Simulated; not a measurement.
InSe: several calculations on one system

Part 1: Relaxation

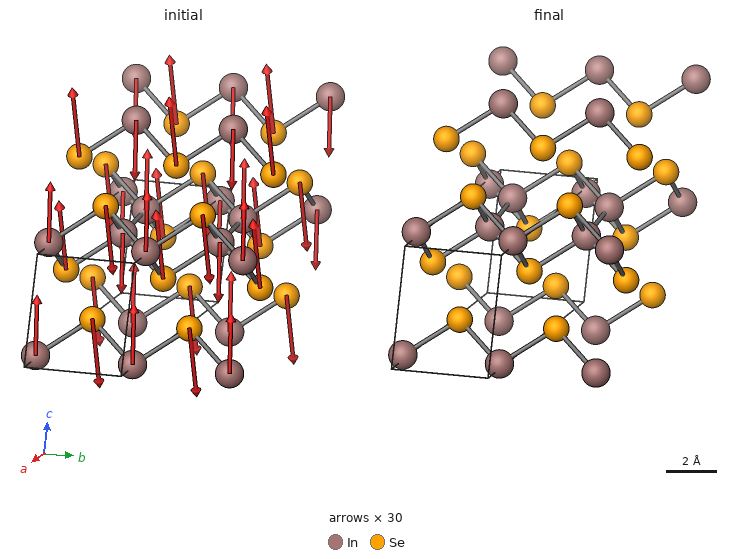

The structure of crystalline InSe (set up in C2/m) before (left) and after (right) a relaxation, at one scale. The red arrows give the displacements (the part carried along by the change of the cell is left out), 30 times their true length.

The picture is a ball-and-stick view of the conventional cell (2 times the calculation's cell), repeated 1 × 2 × 2 with one cell outlined, seen slightly off an axis. Lengths and directions refer to the drawn axes.

Case: relaxed at -1 GPa.

Method: DFT PBEsol, scalar-relativistic, plane waves, PAW. Set-up: plane-wave cutoff 420 eV; k-point mesh 8 × 8 × 6; occupations gaussian; smearing width 0.02 eV; target pressure -1 GPa; no spin polarisation; cell and atoms relaxed; force threshold 0.008 eV/Å; at most 50 steps.

**Describe what moved and what it gained.**

The largest moves relative to the cell, 0.11 Å, are those of Se atoms. By element the largest moves are Se 0.11 Å, In 0.08 Å. The volume changes by +7.1 %, with a 11.788 → 11.616 Å (−1.5 %), b 4.124 → 4.106 Å (−0.4 %), c 4.579 → 4.972 Å (+8.6 %), β 110.6° → 109.8°. Among the contacts that change: In–Se 2.707 → 2.685 Å, In–Se 2.682 → 2.688 Å. Bond angles that change, for instance: In–In–Se 136.2° → 128.7°, In–In–Se 114.9° → 117.9°. The space group stays C2/m (No. 12). Over 7 accepted moves (9 points after the start) the energy rises by 29.3 meV per cell of the calculation. With the target pressure of -1 GPa, the enthalpy E + pV changes by −16.8 meV per cell of the calculation. The largest force component goes from 0.062 to 0.0052 eV/Å. Pressure: −0.57 GPa at the start and −1.00 GPa at the end. The line search rejected the trial step at point 1 of the run, counted from 0. The SCF was repeated once at an unchanged geometry on a basis and grid sized afresh for the cell, which shifted the energy by 1.4 meV per cell of the calculation at most. The run took 4.4 min on 1 thread of Intel(R) Xeon(R) Platinum 8375C CPU @ 2.90GHz (Ice Lake), on a shared host, peak memory 0.68 GiB.

Limits of the set-up: without a dispersion correction the spacing of layers or molecules that only dispersion holds together is unreliable.

Part 2: Relaxation

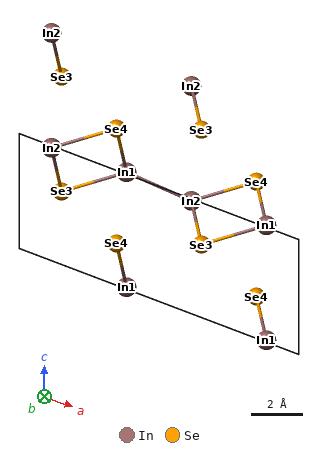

This is the input geometry for a relaxation of crystalline InSe (set up in C2/m). A ball-and-stick model of the conventional cell (2 times the calculation's cell), repeated 1 × 1 × 2 with one cell outlined, seen along the b axis. Lengths and directions refer to the drawn axes.

Method: DFT PBEsol, scalar-relativistic, plane waves, PAW.

The input:
```yaml
crystal:
  lattice:
    - [5.87993818, -2.0602723132, 0.0012677285]
    - [5.87993818, 2.0602723132, 0.0012677285]
    - [-1.6017621139, 0.0, 4.2207466126]
  atoms:
    - { symbol: In, position: [0.8839907764, 0.8839907764, 0.0172294703] }
    - { symbol: In, position: [0.1160092236, 0.1160092236, 0.9827705297] }
    - { symbol: Se, position: [0.6518920613, 0.6518920613, 0.6356450378] }
    - { symbol: Se, position: [0.3481079387, 0.3481079387, 0.3643549622] }
basis:
  ecutwfc: 420
kpoints:
  mp_grid: { grid: [8, 8, 6] }
hamiltonian:
  xc: pbesol
scf:
  occupations: { method: gaussian, width: 0.02 }
output:
  forces: true
  stress: true
  eigenvalues: true
  write_density: true
  write_potential: true
  elf: true
  volumetric_format: npy
relax:
  adjacent_minimum: "off"
  f_tol: 0.005
  max_steps: 80
  cell: { stress_tol: 0.05 }
```

Run as
```bash
dft run input.yaml --threads 1 --pin off --max-ram 2560MiB --backend cpu --events-out ev --progress --plain --runs-dir out
```

Q: Where does the relaxation end?

A: After 6 accepted moves (8 points after the start) the energy has fallen by 0.6 meV per atom. The largest force component goes from 0.039 to 0.0013 eV/Å. Pressure: 0.08 GPa at the start and 0.00 GPa at the end. The line search rejected the trial step at point 1 of the run, counted from 0. The SCF was repeated once at an unchanged geometry on a basis and grid sized afresh for the cell, which shifted the energy by less than 0.05 meV per atom at most. The largest moves relative to the cell, 0.051 Å, are those of In1 and In2. In2 goes in a general direction near −c. By element the largest moves are In 0.051 Å, Se 0.031 Å. Cell: a 11.760 → 11.750 Å (−0.1 %), b 4.121 → 4.111 Å (−0.2 %), c 4.514 → 4.564 Å (+1.1 %), β 110.8° → 110.6°. Volume +0.8 %. Among the contacts that change: In1–Se4 2.711 → 2.698 Å, In1–Se3 2.661 → 2.673 Å. Bond angles that change, for instance: In2–In1–Se3 139.8° → 136.2°, In2–In1–Se4 112.9° → 114.9°. The space group stays C2/m (No. 12).

After the run, drawn alike:

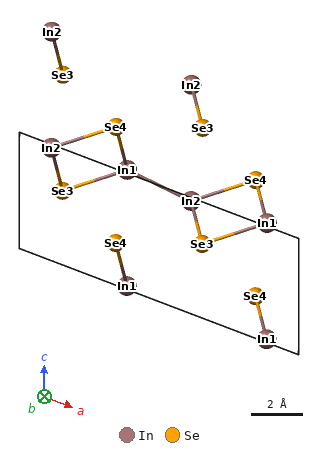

Limits of the set-up: without a dispersion correction the spacing of layers or molecules that only dispersion holds together is unreliable.

Part 3: Series

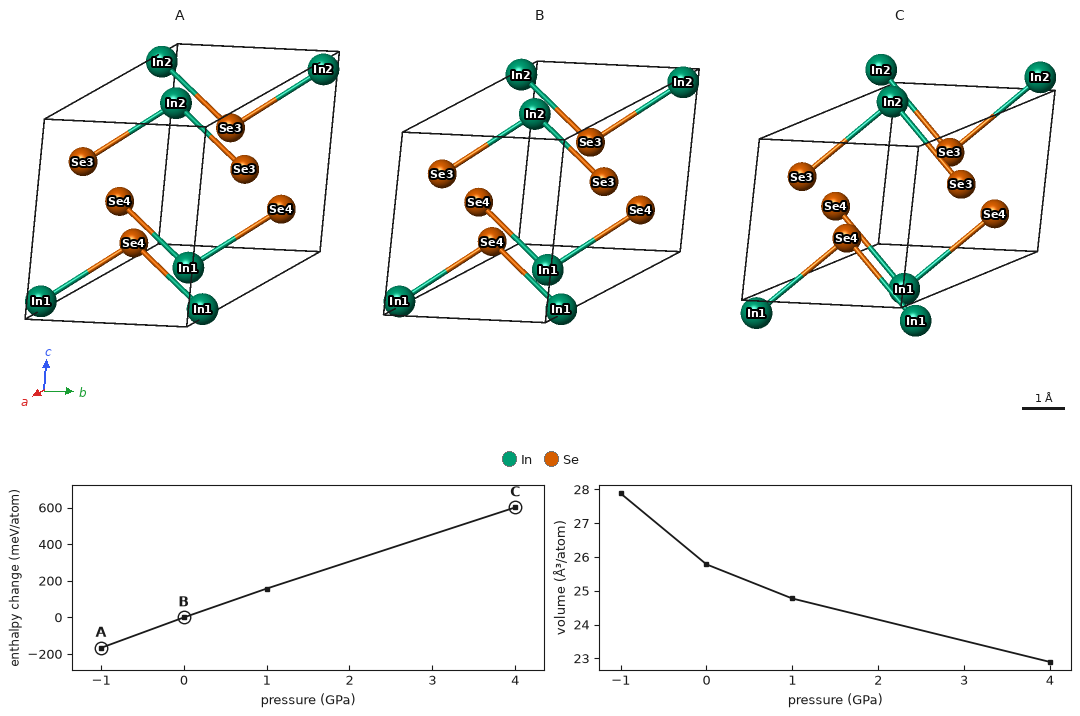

Members of a series of calculations on a crystal of InSe (set up in C2/m), marked on the first curve. Style: ball-and-stick. Shown: the conventional cell (2 times the calculation's cell), slightly off an axis. Lengths and directions refer to the drawn axes.

The calculation used an electronic-structure code, DFT PBEsol, scalar-relativistic, plane waves, PAW. Settings: plane-wave cutoff 420 eV; k-point mesh 8 × 8 × 6; occupations gaussian; smearing width 0.02 eV; no spin polarisation.

How does the crystal respond to pressure?

Answer. The structure is relaxed at several pressures. A (pressure −1.0 GPa): enthalpy change −166 meV/atom, volume 27.88 Å³ per atom. B (pressure 0.0 GPa): enthalpy change 0.0 meV/atom, volume 25.78 Å³ per atom. C (pressure 4.0 GPa): enthalpy change 601 meV/atom, volume 22.90 Å³ per atom. The rest compares A with C. The drawn cell changes as follows: a 11.616 → 11.909 Å (+2.5 %), b 4.106 → 4.042 Å (−1.6 %), c 4.972 → 4.045 Å (−18.6 %); the volume changes by −17.9 %. Among the bonded contacts that change: In–Se 3.942 → 2.867 Å, In–Se 2.686 → 2.638 to 2.864 Å, In–In 2.801 → 2.770 Å. New contacts form: In1–Se4 (3.94 → 2.87 Å), In2–Se3 (3.94 → 2.87 Å).

Limits of the set-up: without a dispersion correction the spacing of layers or molecules that only dispersion holds together is unreliable.
